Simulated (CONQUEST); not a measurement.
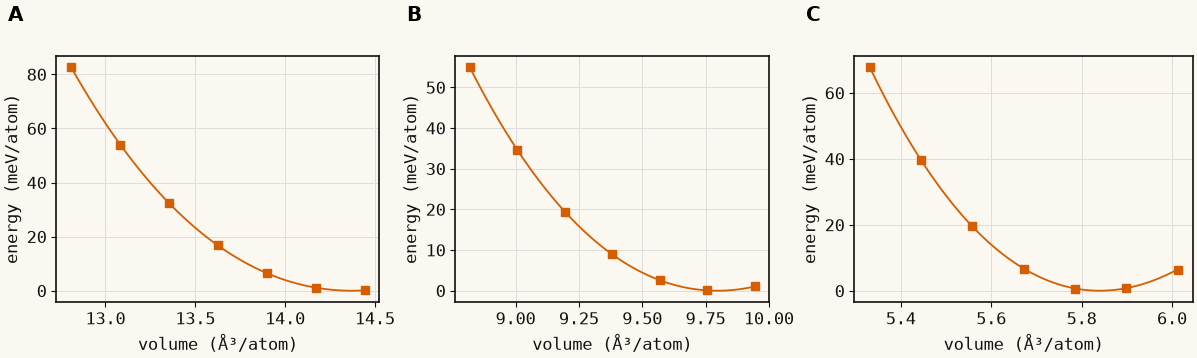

Each panel shows the energy against volume for one of these solids: BAs, F-43m (No. 216); C, Fd-3m (No. 227); MgO₂, Pa-3 (No. 205).

Method: DFT in numerical atomic orbitals with pseudopotentials, no spin polarisation; energies at scaled volumes of the given cell, shape and fractions fixed, counted from the fit's minimum, third-order Birch-Murnaghan fit (CONQUEST 1.3). Level: PBE.

**Match the panels to the solids.**

A is BAs (energy from 0.20 meV/atom to 82.65 meV/atom, V0 14.37 Å³/atom, B0 125 GPa); B is MgO₂ (energy from 0.07 meV/atom to 54.93 meV/atom, V0 9.796 Å³/atom, B0 152 GPa); C is C (energy from 0.67 meV/atom to 67.78 meV/atom, V0 5.84 Å³/atom, B0 425 GPa).

For BAs, limits of the calculation: small atomic basis.

For C, limits of the calculation: small atomic basis.

For MgO₂, limits of the calculation: small atomic basis; the atomic fractions, and in a volume scan the shape, are frozen while scaling, which makes layered, chain and framework solids too stiff.

Time and hardware: 3 timed runs behind this (PBE equation of state) took 4.2 to 12 min of wall time each, on one thread of various Intel Xeon processors. The hosts were shared with other jobs.
